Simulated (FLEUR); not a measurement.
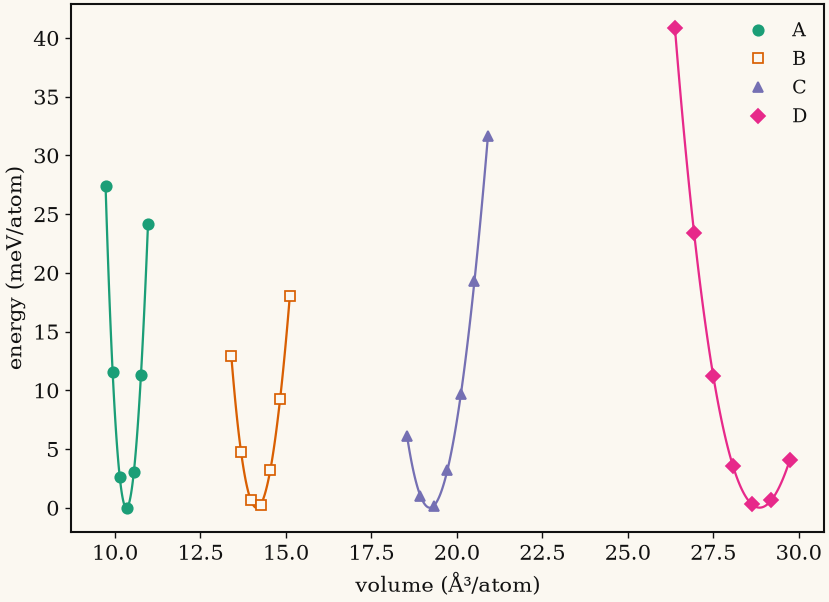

Plotted: energy against volume, with one curve for each compound, for BeS, HgSe, SiC and ZnS (all in space group F-43m (No. 216)). The labels are replaced by letters.

Method: all-electron LAPW DFT, no spin polarisation; energies at scaled volumes of the given cell, shape and fractions fixed, counted from the fit's minimum, third-order Birch-Murnaghan fit (FLEUR MaX-R8.1 (later development tree)). Level: PBEsol.

| setting | value |
| --- | --- |
| occupations | Fermi–Dirac |
| smearing width | 0.05 eV |
| potentials | all electron |

**Which letter stands for which compound?**

A: SiC; B: BeS; C: ZnS; D: HgSe.

Limits of the calculation: spin-orbit coupling left out, heavy elements (HgSe).
